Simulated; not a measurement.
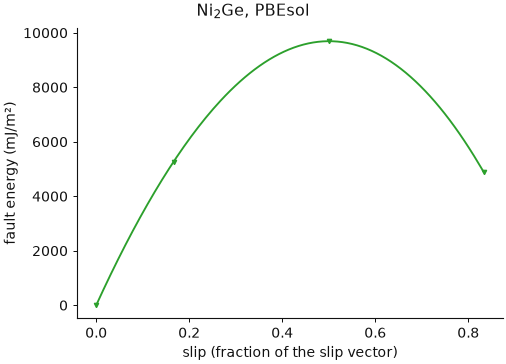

The picture above shows the fault energy against slip for Ni₂Ge, space group P6_3/mmc (No. 194).

The given structure:
```xyz
12
Lattice="-3.9720 0.0000 0.0000 -1.9860 -3.4398 0.0000 0.0000 0.0000 10.0281" Properties=species:S:1:pos:R:3 pbc="T T T"
Ni   -3.9720   -2.2932    0.6268
Ni   -3.9720   -2.2932    5.6408
Ni   -1.9860   -1.1466    3.1338
Ni   -1.9860   -1.1466    8.1478
Ni    0.0000    0.0000    9.4014
Ni    0.0000    0.0000    4.3873
Ni   -1.9860   -3.4398    1.8803
Ni   -1.9860   -3.4398    6.8943
Ge   -3.9720   -2.2932    3.1338
Ge   -3.9720   -2.2932    8.1478
Ge   -1.9860   -1.1466    0.6268
Ge   -1.9860   -1.1466    5.6408
```

Computed with an electronic-structure code: rigid slide of a crystal across a plane by tilting cell vector c, one fault a cell, unrelaxed, by plane-wave density functional theory with PAW datasets, free energies less that of the undisturbed cell; scalar-relativistic. Level: PBEsol, no spin polarisation.

| setting | value |
| --- | --- |
| wave cutoff | 420 eV |
| k mesh | 14×14×5 |
| occupations | Gaussian |
| smearing width | 0.15 eV |
| k shift | (0, 0, 0) (mesh steps) |
| start | relaxed |
| height of the cut | 0 (fraction of cell vector c) |
| slip vector | (1, 1) (multiples of cell vectors a and b) |

From this curve and the settings, what does the calculation give for the shear traction at the same points?

The shear traction goes from 0 GPa at slip 0.0000 to −153 GPa at 0.8333, not monotonically, with a high of 139 GPa at 0.1667.

| slip (fraction of the slip vector) | shear traction (GPa) |
| --- | --- |
| 0.0000 | 0 |
| 0.1667 | 139 |
| 0.5000 | 20 |
| 0.8333 | −153 |

Caveats: atoms far too close at some points of the scan; no spin polarisation, a magnetic state may lie lower.

Cost: 4 of the runs behind this (PBEsol single point; inputs of 12 atoms) took 33 s to 4.8 min of wall time each, on 2 threads of Arm Neoverse V2. Launch command: `dft run input.yaml --threads 2 --pin off --max-ram 5120MiB --backend cpu --events-out ev --progress --plain --runs-dir out`. The hosts were shared, and the program was a development build.
